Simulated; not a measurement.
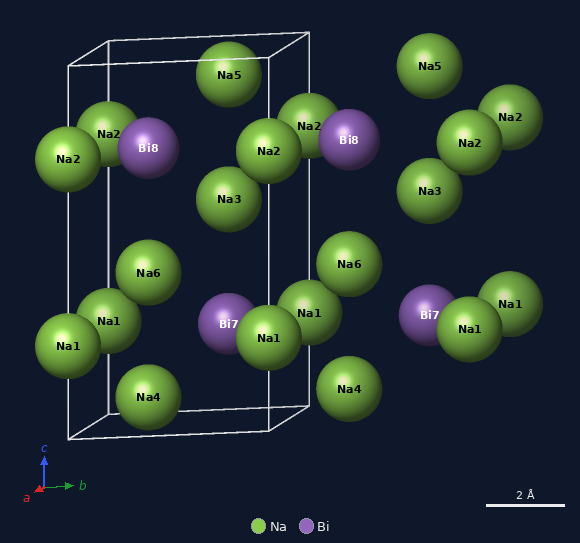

Starting structure of solid Na₃Bi (set up in P6_3/mmc). Style: spheres-only. Shown: the cell of the calculation, repeated 1 × 2 × 1 with one cell outlined, slightly off an axis.

All numbers below come from DFT PBE, scalar-relativistic, plane waves, PAW.

Input file:
```yaml
crystal:
  lattice:
    - [5.448, 0.0, 0.0]
    - [-2.724, 4.7181063998, 0.0]
    - [0.0, 0.0, 9.655]
  atoms:
    - { symbol: Na, position: [0.0, 0.0, 0.25] }
    - { symbol: Na, position: [0.0, 0.0, 0.75] }
    - { symbol: Na, position: [0.3333333333, 0.6666666667, 0.583] }
    - { symbol: Na, position: [0.6666666667, 0.3333333333, 0.083] }
    - { symbol: Na, position: [0.3333333333, 0.6666666667, 0.917] }
    - { symbol: Na, position: [0.6666666667, 0.3333333333, 0.417] }
    - { symbol: Bi, position: [0.3333333333, 0.6666666667, 0.25] }
    - { symbol: Bi, position: [0.6666666667, 0.3333333333, 0.75] }
basis:
  ecutwfc: 420
kpoints:
  mp_grid: { grid: [9, 9, 4] }
hamiltonian:
  xc: pbe
scf:
  occupations: { method: gaussian, width: 0.1 }
output:
  forces: true
  stress: true
  eigenvalues: true
relax:
  adjacent_minimum: "off"
  f_tol: 0.01
  max_steps: 80
  cell: { stress_tol: 0.05 }
```

Command:
```bash
dft run input.yaml --threads 2 --pin off --max-ram 5120MiB --backend cpu --events-out ev --progress --plain --runs-dir out
```

Predict the outcome.

The largest moves relative to the cell, 0.005 Å, are those of Na3, Na4, Na5 and Na6. Na6 goes along +c. Bi stays in place. The drawn cell changes as follows: a = b 5.448 → 5.477 Å (+0.5 %), c 9.655 → 9.747 Å (+1.0 %); the volume changes by +2.0 %. Some distances before and after: Na3–Na5 3.225 → 3.266 Å, Na3–Bi7 3.215 → 3.241 Å, Na3–Bi8 3.535 → 3.559 Å, Na1–Na4 3.535 → 3.559 Å. The space group stays P6_3/mmc (No. 194). The energy falls by 0.7 meV per atom in 2 accepted moves (3 points after the start). The largest force component goes from 0.0082 to 0.0015 eV/Å. Pressure: 0.36 GPa at the start and 0.01 GPa at the end. At 1 point the geometry stayed and the basis and grid were re-selected for the new cell (energy shift of less than 0.05 meV per atom at most each time).

Step by step:

```
step  E − E(0), meV/atom  largest force component, eV/Å  pressure, GPa  volume, Å³/atom                      note
   0                0.00                         0.0082           0.36           31.022                          
   1               -0.55                         0.0113           0.17           31.351                          
   2               -0.71                         0.0015           0.01           31.648                          
   3               -0.74                         0.0015           0.01           31.648  same geometry, new basis
```

The end point in the same view:

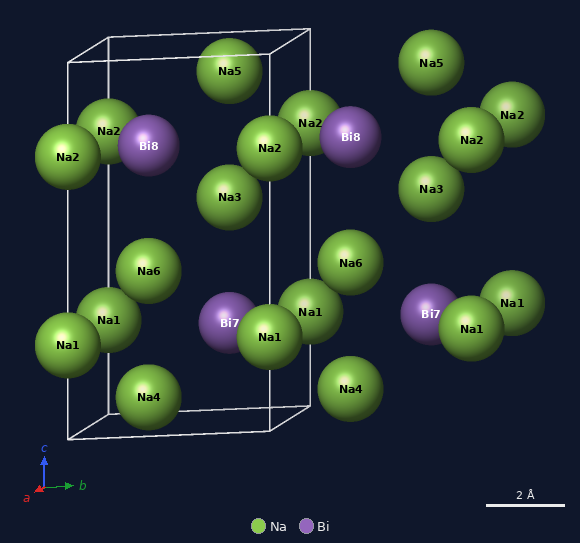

Run time: the PBE cell relaxation behind this (8 atoms in its input) took 67 s (wall time) on 2 threads of Intel Xeon Platinum 8259CL (Skylake/Cascade Lake), with a peak memory of 0.78 GiB. The host was shared with other jobs. The program was a development build.
